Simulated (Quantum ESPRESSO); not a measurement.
## A series of single points on NaF

System: NaF (2 atoms in the cell).
Method: Kohn-Sham DFT of a periodic cell, rev-vdW-DF2, PseudoDojo 0.4.1 SR PBE standard, no spin polarisation (Quantum ESPRESSO 7.5).

The 7 runs differ only in the geometry, by an even scaling of the cell at fixed fractional positions. The structure derives from an entry of the Crystallography Open Database.

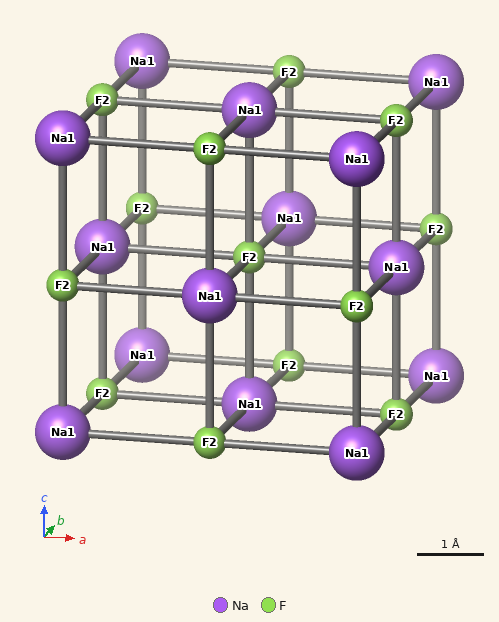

Figure 1. The structure of run 4 (ball-and-stick view of the cell 4 times as large as that of the calculation, set on its symmetry axes, seen slightly off an axis; atoms are numbered from 1 in the order of the input).

### Input of run 4
```
&CONTROL
  calculation = 'scf'
  prefix = 'pwscf'
  outdir = './tmp'
  pseudo_dir = './pseudo'
  tprnfor = .true.
  tstress = .true.
  disk_io = 'nowf'
/
&SYSTEM
  ibrav = 0
  nat = 2
  ntyp = 2
  ecutwfc = 88
  nbnd = 14
  input_dft = 'vdw-df2-b86r'
  occupations = 'smearing'
  smearing = 'fd'
  degauss = 0.00367493
/
&ELECTRONS
  conv_thr = 4d-10
  electron_maxstep = 120
  mixing_beta = 0.5
/
ATOMIC_SPECIES
Na    22.9898 Na.upf
F     18.9984 F.upf
CELL_PARAMETERS angstrom
   0.0000000000    2.3200000000    2.3200000000
   2.3200000000    0.0000000000    2.3200000000
   2.3200000000    2.3200000000    0.0000000000
ATOMIC_POSITIONS crystal
Na     0.0000000000    0.0000000000    0.0000000000
F      0.5000000000    0.5000000000    0.5000000000
K_POINTS automatic
10 10 10 0 0 0
```

Command:
```bash
OMP_NUM_THREADS=1 pw.x -in pw.in > pw.out
```

Run 2 differs from it as follows:
```diff
-   0.0000000000    2.3200000000    2.3200000000
-   2.3200000000    0.0000000000    2.3200000000
-   2.3200000000    2.3200000000    0.0000000000
+   0.0000000000    2.2886448050    2.2886448050
+   2.2886448050    0.0000000000    2.2886448050
+   2.2886448050    2.2886448050    0.0000000000
```

### Results, with one run withheld

| run | volume per atom (Å³) | free energy per atom, from the lowest run given (meV) | pressure (GPa) | gap on the mesh (eV) |
| --- | --- | --- | --- | --- |
| 1 | 11.738 | 10.54 | 4.10 | 6.61 |
| 2 | 11.988 | ? | ? | ? |
| 3 | 12.237 | 1.78 | 1.60 | 6.38 |
| 4 | 12.487 | 0.11 | 0.54 | 6.27 |
| 5 | 12.737 | 0.00 | −0.40 | 6.16 |
| 6 | 12.987 | 1.29 | −1.25 | 6.06 |
| 7 | 13.236 | 3.82 | −2.00 | 5.97 |

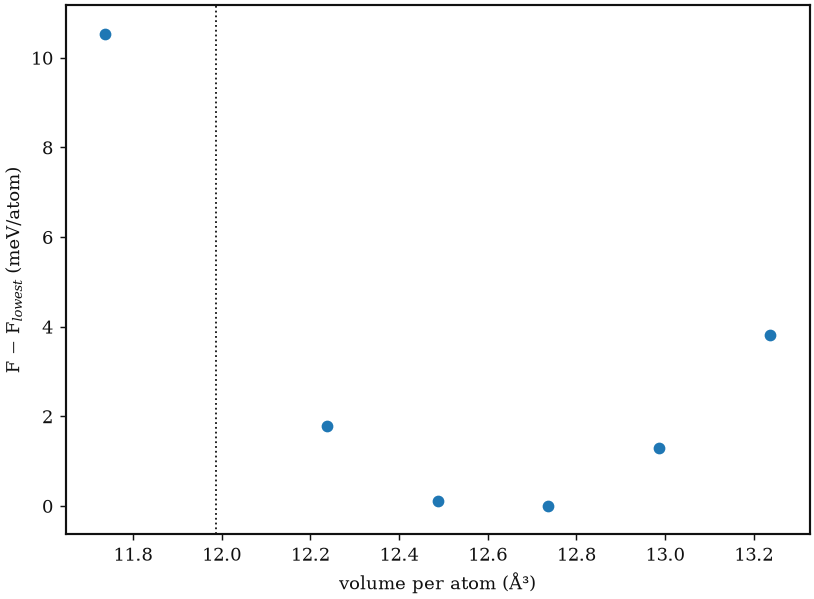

Figure 2. Free energy per atom of the runs given; the dotted line marks run 2.

What should run 2 give?

A cubic polynomial in V^(−2/3) (the Birch–Murnaghan form), fitted to the 6 runs given, misses them by under 0.01 meV per atom. With x = V^(−2/3) − 0.18513 Å⁻², it reads F = −0.066192 + 182.54 x + 1.2416e+05 x² + 1.9631e+05 x³ (meV per atom). At run 2 it gives 5.18 meV per atom, and the run itself gives 5.19. The slope of the fit gives a pressure −dF/dV of 2.79 GPa there, and the run prints 2.78 GPa. The fit has its minimum at 12.629 Å³ per atom, where V d²F/dV² gives 47.4 GPa: the bulk modulus at this level, since symmetry fixes the shape and the positions. The gap on the mesh goes, without turning, from 6.61 eV in run 1 to 5.97 eV in run 7; run 2 has 6.49 eV. These are gaps of this functional on this mesh, which can miss the band edges; they aren't the measured gap.

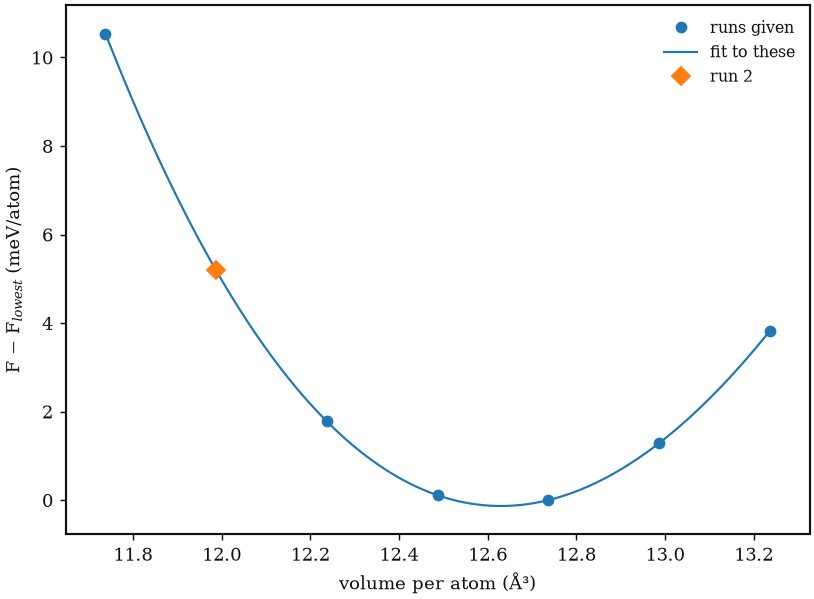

Figure 3. The fit and the withheld run.

### Some lines of the output (run 2)
```
[...]
     unit-cell volume          =     161.7938 (a.u.)^3
     number of k points=    47  Fermi-Dirac smearing, width (Ry)=  0.0037
     total energy              =    -140.93795574 Ry
     total energy              =    -140.98802173 Ry
     total energy              =    -140.99233313 Ry
     total energy              =    -140.99250552 Ry
     total energy              =    -140.99251293 Ry
     total energy              =    -140.99251322 Ry
     total energy              =    -140.99251331 Ry
     the Fermi energy is     4.9579 ev
!    total energy              =    -140.99251331 Ry
     The total energy is F=E-TS. E is the sum of the following terms:
     Computing stress (Cartesian axis) and pressure
          total   stress  (Ry/bohr**3)                   (kbar)     P=       27.79
```

Notes: Also noted for this run: potentials made for another functional. Points of doubt noted for this run: potentials made for another functional.

Cost: 6 timed runs behind this (rev-vdW-DF2 single point; inputs of 2 atoms) needed 70 to 72 s of wall time each (median 71 s), on one thread of Arm Neoverse V2. The hosts were shared with other jobs, which can slow a run.
